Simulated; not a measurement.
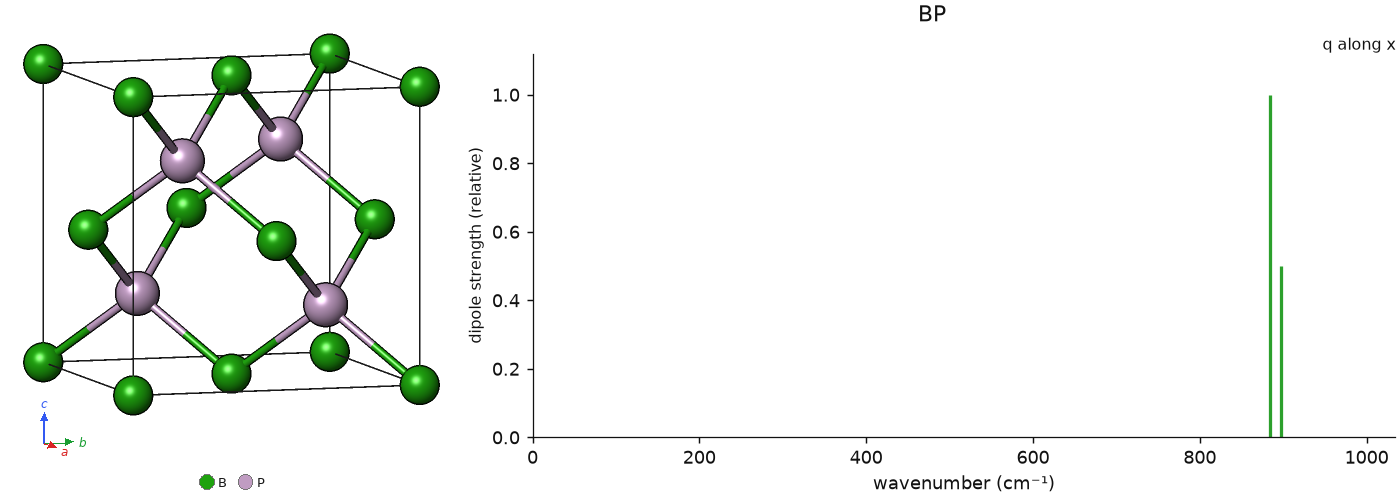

The plot gives the computed polar optical modes, transverse and longitudinal, approaching the zone centre along x for BP, space group F-43m (No. 216). The spectrum is scaled to its strongest line. The conventional cell is drawn beside the plot.

Starting cell:
```yaml
crystal:
  lattice:
    - [0.00000, 2.19829, 2.19829]
    - [2.19829, 0.00000, 2.19829]
    - [2.19829, 2.19829, 0.00000]
  atoms:
    - { symbol: B, position: [0.00000, 0.00000, 0.00000] }
    - { symbol: P, position: [0.75000, 0.75000, 0.75000] }
```

How it was computed, with an electronic-structure code: optical phonons of an insulator on the approach to the zone centre along x, y and z with the field of polar modes, imaginary frequencies are negative; plane waves with PAW datasets. Level: PBE, no spin polarisation.

wave cutoff 420 eV; k mesh 10×10×10; occupations fixed; pressure 20 GPa.

Which of the stronger lines are transverse and which longitudinal?

Answer. The transverse (TO, twofold) lines lie at 884.7 and the longitudinal (LO) ones at 896.9 cm⁻¹, the same along x, y and z by the cubic symmetry.

Limits of the calculation: a crossing between the sampled k points may be missed.

Time and hardware: the PBE phonon run behind this took 43 s (wall time) on one thread of Arm Neoverse N1, with a peak memory of 0.43 GiB. Launch command: `dft run input.yaml --threads 1 --pin off --max-ram 3072MiB --backend cpu --events-out ev --progress --plain --runs-dir out`. The host was shared with other jobs. The program was a development build.
